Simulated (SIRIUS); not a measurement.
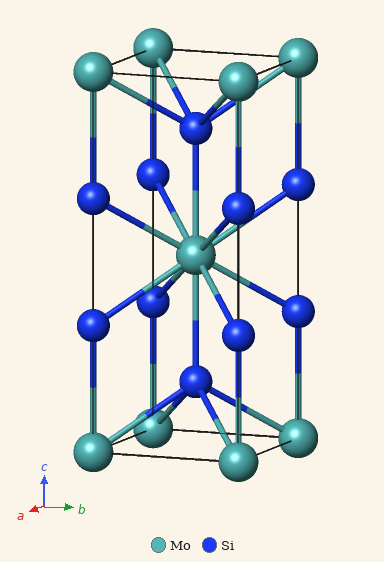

(Drawn from a calculation with SIRIUS.)

Si₂Mo, space group I4/mmm (No. 139), a = 3.200 Å, b = 3.200 Å, c = 7.861 Å, α = 90.00°, β = 90.00°, γ = 90.00°. An orthographic ball-and-stick view of the structure, slightly off an axis. The wireframe shows the conventional unit cell. This one geometry was run with nine functionals. The cell is a structure as deposited in the Crystallography Open Database.

Alike in all runs: potentials PseudoDojo 0.4.1 PBE standard (scalar relativistic); cutoff 1102 eV; k mesh 6 × 6 × 6 on the run's cell of 3 atoms; occupations fermi-dirac, width 0.05 eV; no spin polarisation; no spin-orbit coupling. All runs are metallic.

| level | pressure (GPa) |
| --- | --- |
| BLYP | 12.4 |
| PBE | ? |
| WC | -0.5 |
| LDA-VWN | -3.1 |
| revPBE | 3.2 |
| BPBE | 3.0 |
| AM05 | -3.5 |
| RPBE | 3.6 |
| LDA | -2.9 |

Fill in the row of PBE.

Pressure 2.2 GPa. That is between WC and BPBE in pressure.

Order the levels by the equilibrium volume that these pressures point to, smallest first.

AM05 (-3.5 GPa), LDA-VWN (-3.1 GPa), LDA (-2.9 GPa), WC (-0.5 GPa), PBE (2.2 GPa), BPBE (3.0 GPa), revPBE (3.2 GPa), RPBE (3.6 GPa), BLYP (12.4 GPa). A higher pressure at one volume points to a larger equilibrium volume, as long as the bulk moduli are alike; rows a few tenths of a GPa apart can't be told apart.

Caveat: the k mesh is coarse (spacing up to 0.46 Å⁻¹), so the values aren't converged; rows whose functional differs from that of their potentials carry a shift in pressure and volume, which can reorder them.

Cost: 9 timed runs behind this (inputs of 3 atoms) took 47 to 76 s of wall time each (median 74 s), on one thread of Arm Neoverse V2 or Intel Xeon 6975P-C (Granite Rapids). Among them: LDA single point, 47 s; RPBE single point, 73 s; BLYP single point, 74 s; AM05 single point, 75 s; BPBE single point, 75 s; LDA-VWN single point, 76 s. This isn't a like-for-like benchmark. The hosts were shared, so the times are rough.
